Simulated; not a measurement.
Run report: LaW17Se36, geometry relaxation (part 1 of 3)

LaW17Se36 (defect cell, 54 atoms in the cell), computed with DFT PBE, scalar-relativistic, plane waves, PAW.

The structure derives from an entry of the Crystallography Open Database. The run did not end well.

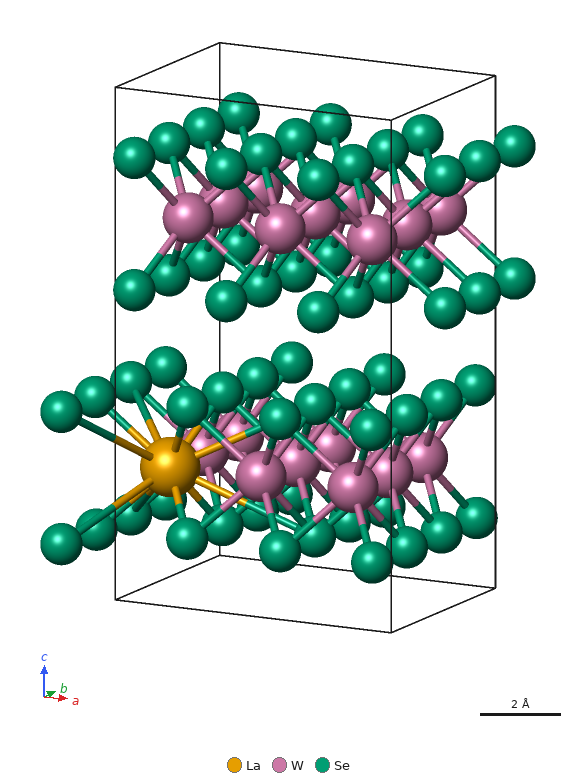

**Figure 1.** The starting structure (ball-and-stick view of the cell of the calculation, seen slightly off an axis; bonded neighbours outside the cell are drawn too).

Input
```yaml
crystal:
  lattice:
    - [9.87, 0.0, 0.0]
    - [-4.935, 8.547671, 0.0]
    - [0.0, 0.0, 12.97]
  atoms:
    - { symbol: La, position: [0.1143588156, 0.2241426811, 0.2470642316], spin: 0.5 }
    - { symbol: W, position: [0.111111, 0.555556, 0.25] }
    - { symbol: W, position: [0.111111, 0.888889, 0.25] }
    - { symbol: W, position: [0.444444, 0.222222, 0.25] }
    - { symbol: W, position: [0.444444, 0.555556, 0.25] }
    - { symbol: W, position: [0.444444, 0.888889, 0.25] }
    - { symbol: W, position: [0.777778, 0.222222, 0.25] }
    - { symbol: W, position: [0.777778, 0.555556, 0.25] }
    - { symbol: W, position: [0.777778, 0.888889, 0.25] }
    - { symbol: W, position: [0.222222, 0.111111, 0.75] }
    - { symbol: W, position: [0.222222, 0.444444, 0.75] }
    - { symbol: W, position: [0.222222, 0.777778, 0.75] }
    - { symbol: W, position: [0.555556, 0.111111, 0.75] }
    - { symbol: W, position: [0.555556, 0.444444, 0.75] }
    - { symbol: W, position: [0.555556, 0.777778, 0.75] }
    - { symbol: W, position: [0.888889, 0.111111, 0.75] }
    - { symbol: W, position: [0.888889, 0.444444, 0.75] }
    - { symbol: W, position: [0.888889, 0.777778, 0.75] }
    - { symbol: Se, position: [0.111111, 0.222222, 0.621] }
    - { symbol: Se, position: [0.111111, 0.555556, 0.621] }
    - { symbol: Se, position: [0.111111, 0.888889, 0.621] }
    - { symbol: Se, position: [0.444444, 0.222222, 0.621] }
    - { symbol: Se, position: [0.444444, 0.555556, 0.621] }
    - { symbol: Se, position: [0.444444, 0.888889, 0.621] }
    - { symbol: Se, position: [0.777778, 0.222222, 0.621] }
    - { symbol: Se, position: [0.777778, 0.555556, 0.621] }
    - { symbol: Se, position: [0.777778, 0.888889, 0.621] }
    - { symbol: Se, position: [0.2192527249, 0.1103348727, 0.123964473], spin: 0.5 }
    - { symbol: Se, position: [0.2206445737, 0.4437481267, 0.12157782], spin: 0.5 }
    - { symbol: Se, position: [0.222222, 0.777778, 0.121] }
    - { symbol: Se, position: [0.555556, 0.111111, 0.121] }
    - { symbol: Se, position: [0.555556, 0.444444, 0.121] }
    - { symbol: Se, position: [0.555556, 0.777778, 0.121] }
    - { symbol: Se, position: [0.8887564408, 0.1133889301, 0.1200758385], spin: 0.5 }
    - { symbol: Se, position: [0.888889, 0.444444, 0.121] }
    - { symbol: Se, position: [0.888889, 0.777778, 0.121] }
    - { symbol: Se, position: [0.111111, 0.222222, 0.879] }
    - { symbol: Se, position: [0.111111, 0.555556, 0.879] }
    - { symbol: Se, position: [0.111111, 0.888889, 0.879] }
    - { symbol: Se, position: [0.444444, 0.222222, 0.879] }
    - { symbol: Se, position: [0.444444, 0.555556, 0.879] }
    - { symbol: Se, position: [0.444444, 0.888889, 0.879] }
    - { symbol: Se, position: [0.777778, 0.222222, 0.879] }
    - { symbol: Se, position: [0.777778, 0.555556, 0.879] }
    - { symbol: Se, position: [0.777778, 0.888889, 0.879] }
    - { symbol: Se, position: [0.2196525802, 0.1115748381, 0.3804482427], spin: 0.5 }
    - { symbol: Se, position: [0.2203703405, 0.4463207268, 0.3799280686], spin: 0.5 }
    - { symbol: Se, position: [0.222222, 0.777778, 0.379] }
    - { symbol: Se, position: [0.555556, 0.111111, 0.379] }
    - { symbol: Se, position: [0.555556, 0.444444, 0.379] }
    - { symbol: Se, position: [0.555556, 0.777778, 0.379] }
    - { symbol: Se, position: [0.8846341946, 0.1121066652, 0.3786716435], spin: 0.5 }
    - { symbol: Se, position: [0.888889, 0.444444, 0.379] }
    - { symbol: Se, position: [0.888889, 0.777778, 0.379] }
magnetization:
  spin_polarized: true
basis:
  ecutwfc: 420
  fft_grid_basis: typed
kpoints:
  mp_grid: { grid: [3, 3, 1] }
hamiltonian:
  xc: pbe
  pseudopotentials: { kind: paw }
scf:
  occupations: { method: gaussian, width: 0.05 }
output:
  forces: true
  stress: false
  eigenvalues: false
  bader: false
  write_density: false
  volumetric_format: npy
  populations: true
relax:
  adjacent_minimum: "off"
  max_steps: 25
  f_tol: 0.05
```

Command:
```bash
dft run input.yaml --threads 8 --pin off --max-ram 16384MiB --backend cpu --events-out ev --progress --plain --runs-dir out
```

The program's output
```
settings of this run that can trade accuracy for cost: output.eigenvalues: false. Do not mix this run's numbers with those of runs without the same settings; the input reference describes each key
La: projections on atomic orbitals take those of the free atom [Kr 4d10] 4f0 5s2 5p6 5d1 6s2, of charge +0.00 (hamiltonian.pseudopotentials.projection_atoms); the dataset's partial waves leave at most 1.9e-5 of an orbital's norm unspanned inside its sphere
Engine: dft, x86_64-unknown-linux-gnu
Pseudopotentials: kind: paw
Pseudopotential: La, paw, valence charge 11, recommended cutoff 420 eV (normal), La.paw
Pseudopotential: W, paw, valence charge 14, recommended cutoff 420 eV (normal), W.paw
Pseudopotential: Se, paw, valence charge 16, recommended cutoff 420 eV (normal), Se.paw
Functional definition: PBE
  parameter kappa = 0.804
  parameter beta = 0.06672455060314922
  exchange = pbe_x(kappa = kappa, mu = beta*pi^2/3)
  correlation = pbe_c(beta = beta)
Crystal: 54 atoms, lattice volume = 1094.221 Å³
Basis set: ecut = 420 eV, 21415 PW (Γ), exchange–correlation on 144×144×180 points (8 copies of the dense FFT grid, shifted against one another)
Bands: 498, of which v1, the nominal top of the filled ones, is band 413 counted from 1 (412 counted from 0)
Symmetry: 1 space group operations
Space group: P1 (ITA 1), of the structure as read, at distance tolerance 1.0e-4 Å
Magnetic group: BNS 1.1 (UNI 1), of the structure as read, at distance tolerance 1.0e-4 Å
k-points: 5 of 9 (time reversal used)
Non-local potential: La, projectors of the file, l = 0: 3, l = 1: 2, l = 2: 2, l = 3: 3
Non-local potential: W, projectors of the file, l = 0: 3, l = 1: 2, l = 2: 2, l = 3: 1
Non-local potential: Se, projectors of the file, l = 0: 2, l = 1: 2, l = 2: 3, l = 3: 1
PAW form: soft (Blöchl's): semilocal exchange-correlation on the pseudo side does not see the compensation charge
PAW one-centre angular grid: La, 590 points (default); XC on 64 Gauss nodes
PAW one-centre angular grid: W, 590 points (default); XC on 64 Gauss nodes
PAW one-centre angular grid: Se, 590 points (default); XC on 64 Gauss nodes
Initial density: superposition of atomic densities (chi_scale 0.1, normalization cell, long waves kept (reshape's long-wave potential 0.44 eV rms))
Starting moments: Σ|m| = 3.5 μB on 7 of 54 sites
Initial wavefunctions: pseudopotential atomic-orbital guess
Functional: x = pbe(κ = 0.804, μ = 0.2195149727645171), c = pbe(β = 0.06672455060314922)
SCF iter   1: F=—  HF=-379773.354912 eV  |F-HF|=—  |Δ(HF+E_count)|=         —  Δρ=1.48e-1 (↑1.44e-1 ↓1.48e-1)  dr2=2.76e3  dr2_m=1.80e-1  M=0.332 μB ∫|m|=1.168 μB  β_m=0.30  ethr=3.10e-3  ⟨swp⟩=6.0  Hψ=17549  notcnv=0  defer=38
Mixer restart at iter 1: flushing history
preconditioner: auto → Resta (q_TF=auto, 2.603 Å⁻¹)  ε∞=6.4  [insulator: Δε(μ)=0.063 eV  Ē_g=8.673 eV  σ=0.050 eV  W_gap=0.61  n_scr=316 (ndim 8)  ℏωp=20.1 eV  f_vac=0.020  D(μ)=13.53/eV (n_scr^D=60)  ε∞_Penn≈6.4]
spin=Collinear: Resta preconditioning applied to the charge; magnetization (m = ρ↑ − ρ↓) channel mixes plain (no charge-response kernel on spin).
SCF iter   2: F=—  HF=-379763.581272 eV  |F-HF|=—  |Δ(HF+E_count)|=    9.77e0  Δρ=5.09e-2 (↑5.09e-2 ↓4.87e-2)  dr2=5.00e2  dr2_m=1.01e-1  M=0.157 μB ∫|m|=0.842 μB  β_m=0.26  ethr=3.10e-3  ⟨swp⟩=4.3  Hψ=11006  notcnv=0  defer=740
preconditioner: auto → Kerker (q_TF=auto, 2.603 Å⁻¹)  [metal: Δε(μ)=0.014 eV  Ē_g=9.073 eV  σ=0.050 eV  W_gap=0.16  n_scr=316 (ndim 8)  ℏωp=20.4 eV  f_vac=0.020  D(μ)=50.72/eV (n_scr^D=448)]
spin=Collinear: Kerker preconditioning applied to the charge; magnetization (m = ρ↑ − ρ↓) channel mixes plain (no charge-response kernel on spin).
SCF iter   3: F=—  HF=-379728.778878 eV  |F-HF|=—  |Δ(HF+E_count)|=    3.48e1  Δρ=3.36e-2 (↑3.36e-2 ↓3.27e-2)  dr2=7.52e1  dr2_m=4.73e-2  M=0.793 μB ∫|m|=1.072 μB  β_m=0.26  ethr=3.10e-3  ⟨swp⟩=4.2  Hψ=8293  notcnv=0  defer=750
SCF iter   4: F=—  HF=-379718.437454 eV  |F-HF|=—  |Δ(HF+E_count)|=    1.03e1  Δρ=2.68e-2 (↑2.68e-2 ↓2.62e-2)  dr2=4.12e1  dr2_m=3.43e-2  M=0.766 μB ∫|m|=1.035 μB  β_m=0.11  ethr=3.10e-3  ⟨swp⟩=3.3  Hψ=7473  notcnv=0  defer=746
SCF iter   5: F=—  HF=-379707.286675 eV  |F-HF|=—  |Δ(HF+E_count)|=    1.12e1  Δρ=1.58e-2 (↑1.58e-2 ↓1.56e-2)  dr2=1.59e1  dr2_m=2.42e-2  M=0.945 μB ∫|m|=1.058 μB  β_m=0.32  ethr=3.10e-3  ⟨swp⟩=3.1  Hψ=6870  notcnv=0  defer=765
SCF iter   6: F=—  HF=-379810.554759 eV  |F-HF|=—  |Δ(HF+E_count)|=    1.03e2  Δρ=1.74e-1 (↑1.73e-1 ↓1.74e-1)  dr2=2.81e3  dr2_m=3.54e-2  M=0.445 μB ∫|m|=0.571 μB  β_m=0.40  ethr=1.93e-3  ⟨swp⟩=4.0  Hψ=11110  notcnv=0  defer=770  recentre
SCF iter   7: F=—  HF=-379705.843290 eV  |F-HF|=—  |Δ(HF+E_count)|=         —  Δρ=1.01e-2 (↑1.01e-2 ↓1.01e-2)  dr2=7.44e0  dr2_m=3.92e-3  M=0.479 μB ∫|m|=0.543 μB  β_m=0.40  ethr=1.93e-3  ⟨swp⟩=4.0  Hψ=10737  notcnv=0  defer=729
SCF iter   8: F=—  HF=-379706.624489 eV  |F-HF|=—  |Δ(HF+E_count)|=   7.81e-1  Δρ=1.10e-2 (↑1.10e-2 ↓1.09e-2)  dr2=1.01e1  dr2_m=2.92e-3  M=0.333 μB ∫|m|=0.406 μB  β_m=0.44  ethr=9.02e-4  ⟨swp⟩=2.0  Hψ=5793  notcnv=0  defer=749
SCF iter   9: F=—  HF=-379706.077892 eV  |F-HF|=—  |Δ(HF+E_count)|=   5.47e-1  Δρ=1.06e-2 (↑1.06e-2 ↓1.05e-2)  dr2=9.67e0  dr2_m=5.98e-4  M=0.259 μB ∫|m|=0.307 μB  β_m=0.85  ethr=9.02e-4  ⟨swp⟩=2.0  Hψ=6002  notcnv=0  defer=761
SCF iter  10: F=—  HF=-379704.892798 eV  |F-HF|=—  |Δ(HF+E_count)|=    1.19e0  Δρ=8.97e-3 (↑8.94e-3 ↓8.97e-3)  dr2=7.13e0  dr2_m=1.53e-4  M=0.164 μB ∫|m|=0.198 μB  β_m=0.69  ethr=9.02e-4  ⟨swp⟩=2.0  Hψ=6680  notcnv=0  defer=768
SCF iter  11: F=—  HF=-379704.319181 eV  |F-HF|=—  |Δ(HF+E_count)|=   5.74e-1  Δρ=7.70e-3 (↑7.67e-3 ↓7.70e-3)  dr2=5.28e0  dr2_m=3.44e-5  M=0.131 μB ∫|m|=0.153 μB  β_m=0.45  ethr=8.64e-4  ⟨swp⟩=1.9  Hψ=5149  notcnv=0  defer=766
SCF iter  12: F=—  HF=-379703.954533 eV  |F-HF|=—  |Δ(HF+E_count)|=   3.65e-1  Δρ=6.92e-3 (↑6.91e-3 ↓6.92e-3)  dr2=4.26e0  dr2_m=2.25e-5  M=0.097 μB ∫|m|=0.114 μB  β_m=0.29  ethr=6.41e-4  ⟨swp⟩=2.2  Hψ=5625  notcnv=0  defer=767
SCF iter  13: F=—  HF=-379703.668999 eV  |F-HF|=—  |Δ(HF+E_count)|=   2.86e-1  Δρ=6.23e-3 (↑6.22e-3 ↓6.23e-3)  dr2=3.41e0  dr2_m=3.08e-5  M=0.093 μB ∫|m|=0.109 μB  β_m=0.20  ethr=5.17e-4  ⟨swp⟩=1.6  Hψ=5004  notcnv=0  defer=768
SCF iter  14: F=—  HF=-379703.320838 eV  |F-HF|=—  |Δ(HF+E_count)|=   3.48e-1  Δρ=5.32e-3 (↑5.30e-3 ↓5.32e-3)  dr2=2.47e0  dr2_m=6.62e-5  M=0.122 μB ∫|m|=0.139 μB  β_m=0.01  ethr=4.14e-4  ⟨swp⟩=2.2  Hψ=5356  notcnv=0  defer=768
SCF iter  15: F=—  HF=-379703.179883 eV  |F-HF|=—  |Δ(HF+E_count)|=   1.41e-1  Δρ=4.95e-3 (↑4.95e-3 ↓4.94e-3)  dr2=1.96e0  dr2_m=6.81e-5  M=0.119 μB ∫|m|=0.131 μB  β_m=0.07  ethr=2.99e-4  ⟨swp⟩=1.6  Hψ=4992  notcnv=0  defer=768
SCF iter  16: F=—  HF=-379702.709615 eV  |F-HF|=—  |Δ(HF+E_count)|=   4.70e-1  Δρ=3.14e-3 (↑3.14e-3 ↓3.07e-3)  dr2=5.24e-1  dr2_m=3.22e-4  M=0.139 μB ∫|m|=0.153 μB  β_m=0.59  ethr=2.37e-4  ⟨swp⟩=3.0  Hψ=6916  notcnv=0  defer=768
SCF iter  17: F=—  HF=-379702.508387 eV  |F-HF|=—  |Δ(HF+E_count)|=   2.01e-1  Δρ=9.66e-4 (↑9.66e-4 ↓8.78e-4)  dr2=1.58e-1  dr2_m=1.79e-4  M=0.123 μB ∫|m|=0.139 μB  β_m=0.79  ethr=6.35e-5  ⟨swp⟩=3.2  Hψ=7730  notcnv=0  defer=768
preconditioner: auto → Resta (q_TF=auto, 2.603 Å⁻¹)  ε∞=6.1  [insulator: Δε(μ)=0.096 eV  Ē_g=8.982 eV  σ=0.050 eV  W_gap=0.61  n_scr=316 (ndim 8)  ℏωp=20.3 eV  f_vac=0.044  D(μ)=21.05/eV (n_scr^D=108)  ε∞_Penn≈6.1]
spin=Collinear: Resta preconditioning applied to the charge; magnetization (m = ρ↑ − ρ↓) channel mixes plain (no charge-response kernel on spin).
SCF iter  18: F=—  HF=-379702.495474 eV  |F-HF|=—  |Δ(HF+E_count)|=   1.29e-2  Δρ=6.56e-4 (↑6.11e-4 ↓6.56e-4)  dr2=5.71e-2  dr2_m=9.56e-5  M=0.144 μB ∫|m|=0.158 μB  β_m=0.71  ethr=1.91e-5  ⟨swp⟩=2.2  Hψ=6734  notcnv=0  defer=768
SCF iter  19: F=—  HF=-379702.491363 eV  |F-HF|=—  |Δ(HF+E_count)|=   4.11e-3  Δρ=3.41e-4 (↑2.80e-4 ↓3.41e-4)  dr2=1.12e-2  dr2_m=6.14e-5  M=0.156 μB ∫|m|=0.167 μB  β_m=0.67  ethr=6.92e-6  ⟨swp⟩=2.0  Hψ=6320  notcnv=0  defer=768
SCF iter  20: F=—  HF=-379702.490320 eV  |F-HF|=—  |Δ(HF+E_count)|=   1.04e-3  Δρ=1.69e-4 (↑1.53e-4 ↓1.69e-4)  dr2=3.64e-3  dr2_m=5.21e-5  M=0.179 μB ∫|m|=0.190 μB  β_m=0.63  ethr=1.36e-6  ⟨swp⟩=2.0  Hψ=6638  notcnv=0  defer=768
SCF iter  21: F=—  HF=-379702.490102 eV  |F-HF|=—  |Δ(HF+E_count)|=   2.18e-4  Δρ=1.19e-4 (↑8.77e-5 ↓1.19e-4)  dr2=7.48e-4  dr2_m=4.82e-5  M=0.200 μB ∫|m|=0.213 μB  β_m=0.68  ethr=4.41e-7  ⟨swp⟩=2.0  Hψ=6664  notcnv=0  defer=768
SCF iter  22: F=—  HF=-379702.490170 eV  |F-HF|=—  |Δ(HF+E_count)|=   6.78e-5  Δρ=9.35e-5 (↑8.03e-5 ↓9.35e-5)  dr2=3.85e-4  dr2_m=5.16e-5  M=0.231 μB ∫|m|=0.245 μB  β_m=0.66  ethr=9.06e-8  ⟨swp⟩=2.0  Hψ=6626  notcnv=0  defer=768
SCF iter  23: F=—  HF=-379702.490213 eV  |F-HF|=—  |Δ(HF+E_count)|=   4.25e-5  Δρ=7.84e-5 (↑7.84e-5 ↓7.30e-5)  dr2=2.87e-5  dr2_m=5.45e-5  M=0.266 μB ∫|m|=0.283 μB  β_m=0.83  ethr=4.67e-8  ⟨swp⟩=2.0  Hψ=7102  notcnv=0  defer=768
SCF iter  24: F=—  HF=-379702.490305 eV  |F-HF|=—  |Δ(HF+E_count)|=   9.24e-5  Δρ=7.41e-5 (↑7.41e-5 ↓6.99e-5)  dr2=1.17e-5  dr2_m=5.13e-5  M=0.309 μB ∫|m|=0.330 μB  β_m=0.92  ethr=3.47e-9  ⟨swp⟩=3.0  Hψ=9758  notcnv=0  defer=768
SCF iter  25: F=—  HF=-379702.490372 eV  |F-HF|=—  |Δ(HF+E_count)|=   6.72e-5  Δρ=6.73e-5 (↑6.60e-5 ↓6.73e-5)  dr2=2.80e-5  dr2_m=4.29e-5  M=0.342 μB ∫|m|=0.366 μB  β_m=0.48  ethr=1.42e-9  ⟨swp⟩=3.0  Hψ=10430  notcnv=0  defer=768
SCF iter  26: F=—  HF=-379702.490436 eV  |F-HF|=—  |Δ(HF+E_count)|=   6.37e-5  Δρ=5.54e-5 (↑4.83e-5 ↓5.54e-5)  dr2=4.72e-6  dr2_m=2.67e-5  M=0.380 μB ∫|m|=0.408 μB  β_m=0.33  ethr=1.42e-9  ⟨swp⟩=3.0  Hψ=9866  notcnv=0  defer=768
SCF iter  27: F=—  HF=-379702.490480 eV  |F-HF|=—  |Δ(HF+E_count)|=   4.36e-5  Δρ=3.67e-5 (↑3.05e-5 ↓3.67e-5)  dr2=3.06e-6  dr2_m=1.12e-5  M=0.411 μB ∫|m|=0.443 μB  β_m=0.90  ethr=5.72e-10  ⟨swp⟩=3.4  Hψ=9417  notcnv=0  defer=768
SCF iter  28: F=—  HF=-379702.490502 eV  |F-HF|=—  |Δ(HF+E_count)|=   2.20e-5  Δρ=2.67e-5 (↑2.67e-5 ↓2.52e-5)  dr2=1.86e-5  dr2_m=5.61e-6  M=0.468 μB ∫|m|=0.508 μB  β_m=0.75  ethr=3.71e-10  ⟨swp⟩=4.0  Hψ=12644  notcnv=0  defer=768
SCF iter  29: F=—  HF=-379702.490505 eV  |F-HF|=—  |Δ(HF+E_count)|=   3.93e-6  Δρ=3.82e-6 (↑3.17e-6 ↓3.82e-6)  dr2=8.32e-7  dr2_m=5.85e-8  M=0.448 μB ∫|m|=0.486 μB  β_m=0.77  ethr=3.71e-10  ⟨swp⟩=3.1  Hψ=10743  notcnv=0  defer=768
SCF iter  30: F=-379702.490505 eV  HF=-379702.490506 eV  |F-HF|=5.77e-7  |Δ(HF+E_count)|=   2.47e-7  Δρ=2.62e-6 (↑2.62e-6 ↓2.23e-6)  dr2=6.87e-7  dr2_m=1.34e-8  M=0.449 μB ∫|m|=0.487 μB  ethr=1.01e-10  ⟨swp⟩=1.1  Hψ=13041  notcnv=0
SCF 1 converged in 30 iterations: F = -379702.490505 eV  dr2 = 6.87e-7
  greatest PAW one-centre occupation: 1.000 electrons in one spin orbital (limit 2), on the Se atom at site 27 (counted from 0), in its partial waves of l = 2
relax step   1: F+E_penalty+E_count = -379702.49050517 eV  Δ(F+E_penalty+E_count) = +0.000e0 eV  max|allowed force component| = 3.364e0 eV/Å  Δτ_max = 0.0000 Å  (30 SCF iters, dr2 threshold 6.25e-5 eV, accepted)
Initial density: handed on by an earlier stage of this run
Starting moments: Σ|m| = 3.5 μB on 7 of 54 sites; this step starts from the density that it was given
Initial wavefunctions: those handed on with the density
iter 1 solved again at ethr=1.82e-4 eV; its pass at ethr=3.10e-3 eV (dr2=1.50e0 eV) is discarded
```

Run time: the run behind this (54 atoms in its input) was stopped at its time limit after 41 min of wall time on 8 threads of AMD EPYC 7R13 (Zen 3), with a peak memory of 10 GiB. The host was shared with other jobs. The program was a development build.
